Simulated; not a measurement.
**Run report: CaB2H12O10, field-gradient calculation (part 2 of 2)**

CaB2H12O10 (P2/c, 50 atoms in the cell); DFT, PBE, plane waves, PAW, no spin polarisation; cutoff 420 eV, 3×3×3 k-mesh, Fermi–Dirac smearing of 0.02 eV. The structure derives from a Materials Project entry.

### Output, continued
```
  atom  42  O  V_zz =   -12.409598   η = 0.8512   by run symmetry: allowed   C_q = +7.6756 MHz
            electrostatic potential = -616.639396 V   contact ρ = 2154.902728 e/Å³
  atom  43  O  V_zz =   +11.318224   η = 0.7289   by run symmetry: allowed   C_q = -7.0006 MHz
            electrostatic potential = -617.134574 V   contact ρ = 2154.492442 e/Å³
  atom  44  O  V_zz =   +11.318224   η = 0.7289   by run symmetry: allowed   C_q = -7.0006 MHz
            electrostatic potential = -617.134574 V   contact ρ = 2154.492442 e/Å³
  atom  45  O  V_zz =   +11.397483   η = 0.7918   by run symmetry: allowed   C_q = -7.0496 MHz
            electrostatic potential = -616.932261 V   contact ρ = 2154.679082 e/Å³
  atom  46  O  V_zz =   +11.397483   η = 0.7918   by run symmetry: allowed   C_q = -7.0496 MHz
            electrostatic potential = -616.932261 V   contact ρ = 2154.679082 e/Å³
  atom  47  O  V_zz =   -12.409598   η = 0.8512   by run symmetry: allowed   C_q = +7.6756 MHz
            electrostatic potential = -616.639396 V   contact ρ = 2154.902728 e/Å³
  atom  48  O  V_zz =   +10.231182   η = 0.8298   by run symmetry: allowed   C_q = -6.3282 MHz
            electrostatic potential = -617.212254 V   contact ρ = 2154.497398 e/Å³
  atom  49  O  V_zz =   +11.318224   η = 0.7289   by run symmetry: allowed   C_q = -7.0006 MHz
            electrostatic potential = -617.134574 V   contact ρ = 2154.492442 e/Å³
  atom  50  O  V_zz =   +10.392020   η = 0.7449   by run symmetry: allowed   C_q = -6.4277 MHz
            electrostatic potential = -617.142489 V   contact ρ = 2154.440796 e/Å³
--- Band table (eV; the first three rows and the last of 10) ---
  k-point 0: bands = ["-36.2808", "-36.2759", "-18.3337", "-18.3230", "-18.1448", "-18.1400", "-17.5934", "-17.5158", "-17.5105", "-17.4603", "-17.4600", "-17.3937", "-17.3494", "-17.2226", "-17.2100", "-17.1867", "-16.7662", "-16.6884", "-16.5719", "-16.5679", "-16.4910", "-16.3357", "-16.2649", "-16.2621", "-16.2155", "-16.2075", "-16.1047", "-16.0295", "-6.5922", "-6.4618", "-6.2946", "-6.2657", "-5.6825", "-5.5753", "-5.4909", "-5.4426", "-5.4168", "-5.2119", "-5.1797", "-5.0979", "-4.7130", "-4.5679", "-4.4990", "-4.4912", "-4.0551", "-4.0531", "-3.8738", "-3.7654", "-2.9996", "-2.9319", "-2.6490", "-2.5618", "-2.3355", "-2.0740", "-2.0538", "-1.7016", "-1.6792", "-1.6746", "-1.4987", "-1.3980", "-1.2218", "-1.1258", "-1.0690", "-0.7577", "-0.7538", "-0.3969", "-0.3915", "-0.1461", "-0.1197", "-0.1010", "-0.0439", "0.0303", "0.0890", "0.2155", "0.2834", "0.2997", "0.3260", "0.4298", "0.4749", "0.5709", "0.5996", "0.6603", "0.6742", "0.7294", "0.7632", "0.8860", "0.9451", "1.0718", "6.5464", "8.5144", "8.6619", "8.8964", "8.9853", "9.1250", "9.2374", "9.2880", "9.3675", "9.4353", "9.5043", "9.7248", "9.8844", "10.0003", "10.1009", "10.1284"]
  k-point 1: bands = ["-36.2795", "-36.2771", "-18.3173", "-18.3119", "-18.1255", "-18.1241", "-17.6664", "-17.6298", "-17.5059", "-17.5043", "-17.4493", "-17.4141", "-17.2682", "-17.2181", "-17.1864", "-17.1852", "-16.6806", "-16.6355", "-16.5716", "-16.5654", "-16.4278", "-16.3647", "-16.3341", "-16.2795", "-16.2278", "-16.1923", "-16.1010", "-16.0622", "-6.5291", "-6.4213", "-6.3823", "-6.3202", "-5.6460", "-5.5465", "-5.5418", "-5.4876", "-5.3460", "-5.2627", "-5.1535", "-5.1164", "-4.6584", "-4.5636", "-4.4959", "-4.4472", "-4.0716", "-4.0587", "-3.8498", "-3.8068", "-3.0001", "-2.9902", "-2.6474", "-2.6184", "-2.3119", "-2.2070", "-1.8666", "-1.7276", "-1.6953", "-1.5970", "-1.5189", "-1.5049", "-1.2362", "-1.1215", "-0.9368", "-0.8181", "-0.6200", "-0.3359", "-0.2918", "-0.2481", "-0.1537", "-0.0474", "-0.0179", "0.0652", "0.0755", "0.2075", "0.2983", "0.3201", "0.3227", "0.3544", "0.5308", "0.5457", "0.5816", "0.6270", "0.6601", "0.7149", "0.7525", "0.8777", "0.9062", "0.9504", "7.0231", "8.1052", "8.6075", "8.7144", "8.9282", "8.9390", "9.2900", "9.3089", "9.3470", "9.3795", "9.5936", "9.6598", "9.9011", "9.9135", "10.2598", "10.4074"]
  k-point 2: bands = ["-36.2808", "-36.2759", "-18.3993", "-18.2602", "-18.1321", "-17.9968", "-17.5877", "-17.5440", "-17.5319", "-17.5024", "-17.4712", "-17.4181", "-17.4084", "-17.3198", "-17.2472", "-17.2201", "-16.7731", "-16.5854", "-16.5842", "-16.5387", "-16.4330", "-16.2975", "-16.2936", "-16.2407", "-16.1984", "-16.1449", "-16.1320", "-16.0795", "-6.5765", "-6.4216", "-6.3249", "-6.2982", "-5.6265", "-5.5771", "-5.4846", "-5.4684", "-5.4304", "-5.2696", "-5.2420", "-5.2031", "-4.6529", "-4.5951", "-4.5376", "-4.4206", "-4.0208", "-3.9340", "-3.8403", "-3.7998", "-2.7812", "-2.7428", "-2.6840", "-2.3459", "-2.2078", "-2.1689", "-2.1646", "-1.9434", "-1.9217", "-1.6842", "-1.5231", "-1.4625", "-1.3032", "-1.2097", "-0.9174", "-0.8696", "-0.6855", "-0.3539", "-0.3364", "-0.2626", "-0.1878", "-0.1005", "-0.0290", "0.0030", "0.0669", "0.1190", "0.1693", "0.3669", "0.4145", "0.4369", "0.5087", "0.5963", "0.6455", "0.6755", "0.7266", "0.7664", "0.8035", "0.8585", "0.9449", "0.9889", "7.1529", "8.5203", "8.5776", "8.6650", "9.0294", "9.0563", "9.2593", "9.2661", "9.3381", "9.3840", "9.5752", "9.7643", "9.7813", "9.9700", "10.0080", "10.0340"]
  k-point 9: bands = ["-36.2795", "-36.2771", "-18.3323", "-18.2364", "-18.1555", "-18.0349", "-17.6920", "-17.6490", "-17.5199", "-17.4980", "-17.4893", "-17.4385", "-17.3208", "-17.2684", "-17.2348", "-17.1813", "-16.7484", "-16.6720", "-16.5220", "-16.4778", "-16.3621", "-16.3314", "-16.3010", "-16.2742", "-16.2286", "-16.2012", "-16.1015", "-16.0631", "-6.5833", "-6.4779", "-6.3768", "-6.3624", "-5.5691", "-5.5352", "-5.4719", "-5.4560", "-5.4165", "-5.3598", "-5.2057", "-5.1994", "-4.6449", "-4.5833", "-4.5306", "-4.4938", "-3.9331", "-3.8951", "-3.8394", "-3.7609", "-2.7582", "-2.6756", "-2.5378", "-2.3476", "-2.2223", "-2.1835", "-2.0572", "-2.0277", "-1.8058", "-1.7598", "-1.6602", "-1.4937", "-1.2686", "-1.1298", "-1.0672", "-0.8910", "-0.5720", "-0.4053", "-0.3457", "-0.3101", "-0.1779", "-0.1280", "-0.0001", "0.0396", "0.0754", "0.0996", "0.1739", "0.2987", "0.3352", "0.3605", "0.4740", "0.5345", "0.6885", "0.6971", "0.7434", "0.7913", "0.8329", "0.8657", "0.9118", "0.9653", "7.6981", "8.5834", "8.6287", "8.7757", "8.8311", "8.9043", "8.9925", "9.1401", "9.1642", "9.3616", "9.5872", "9.6017", "9.7246", "9.9027", "9.9412", "10.0937"]
--- Löwdin populations: 50 sites ---
  site symbol       q [e]
     0     Ca      8.2554
     1     Ca      8.2554
     2      B      2.4347
     3      B      2.4347
     4      B      2.4347
     5      B      2.4347
     6      H      0.6185
     7      H      0.6172
     8      H      0.6172
     9      H      0.6172
    10      H      0.6185
    11      H      0.6252
    12      H      0.6213
    13      H      0.6185
    14      H      0.6172
    15      H      0.6228
    16      H      0.6252
    17      H      0.6213
    18      H      0.6213
    19      H      0.6335
    20      H      0.6252
    21      H      0.6228
    22      H      0.6213
    23      H      0.6228
    24      H      0.6335
    25      H      0.6252
    26      H      0.6335
    27      H      0.6228
    28      H      0.6185
    29      H      0.6335
    30      O      6.6594
    31      O      6.7038
    32      O      6.6715
    33      O      6.6594
    34      O      6.7038
    35      O      6.6594
    36      O      6.5760
    37      O      6.7038
    38      O      6.6450
    39      O      6.5760
    40      O      6.6715
    41      O      6.6715
    42      O      6.6450
    43      O      6.6450
    44      O      6.5760
    45      O      6.5760
    46      O      6.6715
    47      O      6.6594
    48      O      6.6450
    49      O      6.7038
  spilling = 0.010079 (of n_electrons = 176.000000)
```

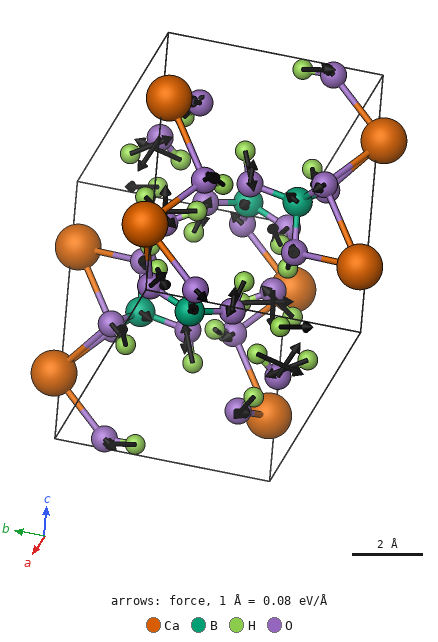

Fig. 1: Forces on the atoms as black arrows (ball-and-stick view of the cell of the calculation, seen at an oblique angle); the smallest are left out. The largest act on H7, H11, H14, H29 (0.13 eV/Å); H8, H9, H10, H15 (0.11 eV/Å); H13, H18, H19, H20, H23, H25 and 2 more (0.10 eV/Å); O33, O41, O42, O47 (0.10 eV/Å), among others. Atoms are counted from 1 in the order of the input and aren't labelled in the picture. The geometry is not a stationary point of this energy.

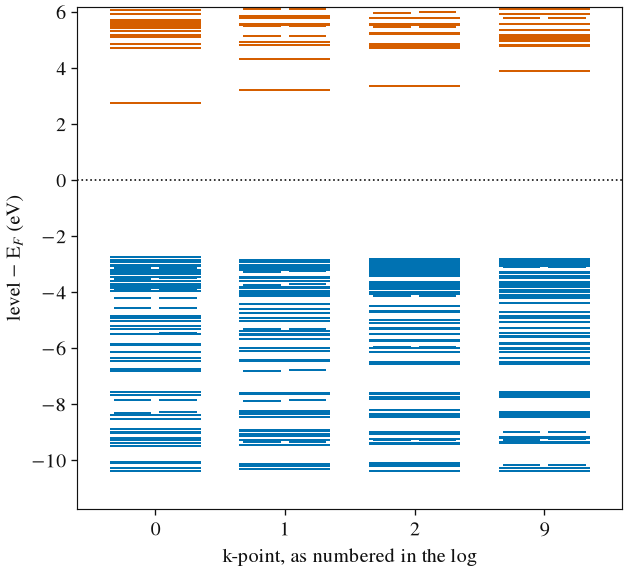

Fig. 2: Kohn–Sham levels near the Fermi level (dotted) at the few k-points that the log prints; levels within 0.02 eV of each other stand side by side. Among these points the highest filled and lowest empty levels are 5.47 eV apart, which is the gap on the mesh.

This output came from the following input.

### The input
```yaml
crystal:
  lattice:
    - [8.010537, 0.0, 0.0]
    - [0.0, 6.587907, 0.0]
    - [-1.982078, 0.0, 7.776968]
  atoms:
    - { symbol: Ca, position: [0.0, 0.969911, 0.75] }
    - { symbol: Ca, position: [0.0, 0.030089, 0.25] }
    - { symbol: B, position: [0.816234, 0.27491, 0.93202] }
    - { symbol: B, position: [0.183766, 0.72509, 0.06798] }
    - { symbol: B, position: [0.183766, 0.27491, 0.56798] }
    - { symbol: B, position: [0.816234, 0.72509, 0.43202] }
    - { symbol: H, position: [0.367198, 0.666508, 0.573878] }
    - { symbol: H, position: [0.378111, 0.90424, 0.595842] }
    - { symbol: H, position: [0.621889, 0.90424, 0.904158] }
    - { symbol: H, position: [0.621889, 0.09576, 0.404158] }
    - { symbol: H, position: [0.632802, 0.333492, 0.426122] }
    - { symbol: H, position: [0.353441, 0.232791, 0.415475] }
    - { symbol: H, position: [0.337767, 0.165721, 0.802876] }
    - { symbol: H, position: [0.632802, 0.666508, 0.926122] }
    - { symbol: H, position: [0.378111, 0.09576, 0.095842] }
    - { symbol: H, position: [0.784247, 0.476558, 0.25627] }
    - { symbol: H, position: [0.646559, 0.232791, 0.084525] }
    - { symbol: H, position: [0.662233, 0.834279, 0.197124] }
    - { symbol: H, position: [0.337767, 0.834279, 0.302876] }
    - { symbol: H, position: [0.082509, 0.340538, 0.013368] }
    - { symbol: H, position: [0.646559, 0.767209, 0.584525] }
    - { symbol: H, position: [0.215753, 0.476558, 0.24373] }
    - { symbol: H, position: [0.662233, 0.165721, 0.697124] }
    - { symbol: H, position: [0.215753, 0.523442, 0.74373] }
    - { symbol: H, position: [0.917491, 0.659462, 0.986632] }
    - { symbol: H, position: [0.353441, 0.767209, 0.915475] }
    - { symbol: H, position: [0.082509, 0.659462, 0.513368] }
    - { symbol: H, position: [0.784247, 0.523442, 0.75627] }
    - { symbol: H, position: [0.367198, 0.333492, 0.073878] }
    - { symbol: H, position: [0.917491, 0.340538, 0.486632] }
    - { symbol: O, position: [0.772714, 0.746394, 0.599848] }
    - { symbol: O, position: [0.995452, 0.774508, 0.03421] }
    - { symbol: O, position: [0.422577, 0.210572, 0.038928] }
    - { symbol: O, position: [0.772714, 0.253606, 0.099848] }
    - { symbol: O, position: [0.004548, 0.774508, 0.46579] }
    - { symbol: O, position: [0.227286, 0.746394, 0.900152] }
    - { symbol: O, position: [0.77419, 0.484817, 0.872053] }
    - { symbol: O, position: [0.995452, 0.225492, 0.53421] }
    - { symbol: O, position: [0.730404, 0.115775, 0.809617] }
    - { symbol: O, position: [0.22581, 0.515183, 0.127947] }
    - { symbol: O, position: [0.577423, 0.210572, 0.461072] }
    - { symbol: O, position: [0.577423, 0.789428, 0.961072] }
    - { symbol: O, position: [0.269596, 0.115775, 0.690383] }
    - { symbol: O, position: [0.730404, 0.884225, 0.309617] }
    - { symbol: O, position: [0.22581, 0.484817, 0.627947] }
    - { symbol: O, position: [0.77419, 0.515183, 0.372053] }
    - { symbol: O, position: [0.422577, 0.789428, 0.538928] }
    - { symbol: O, position: [0.227286, 0.253606, 0.400152] }
    - { symbol: O, position: [0.269596, 0.884225, 0.190383] }
    - { symbol: O, position: [0.004548, 0.225492, 0.96579] }
kpoints:
  mp_grid: { grid: [3, 3, 3] }
scf:
  occupations: { method: fermi_dirac, width: 0.02 }
  n_extra_bands: 16
hamiltonian:
  xc: pbe
  pseudopotentials: { kind: paw }
output:
  forces: true
  stress: true
  populations: true
  efg:
    quadrupole_moments_barn: { Ca: -0.0408, B: 0.04059, H: 0.00285783, O: -0.02558 }
    contact_densities: true
```

Launch command:
```bash
dft run input.yaml --threads 1 --pin off --max-ram 2560MiB --backend cpu --events-out ev --progress --plain --runs-dir out
```

### Summary

```tsv
quantity	value
outcome	converged
space group (tolerance 0.01 Å)	P2/c (13)
electrons treated	176
free energy	−16012.8937 eV
Fermi energy	3.816 eV
gap on the k-point mesh	5.47 eV
pressure	−0.21 GPa
field gradient V_zz (10²¹ V/m²)	Ca −0.53, Ca −0.53, B −0.18, B −0.18, B −0.18, B −0.18, H 3.04, H 3.17 (the first 8 of 50 sites)
largest force (length of the vector)	0.126 eV/Å
hardware	1 thread of Arm Neoverse V1, 24 GiB of memory available, shared host
wall time	63 s
peak memory	0.8 GiB
```

### Notes

Settings noted for this run: scf.n_extra_bands = 16.
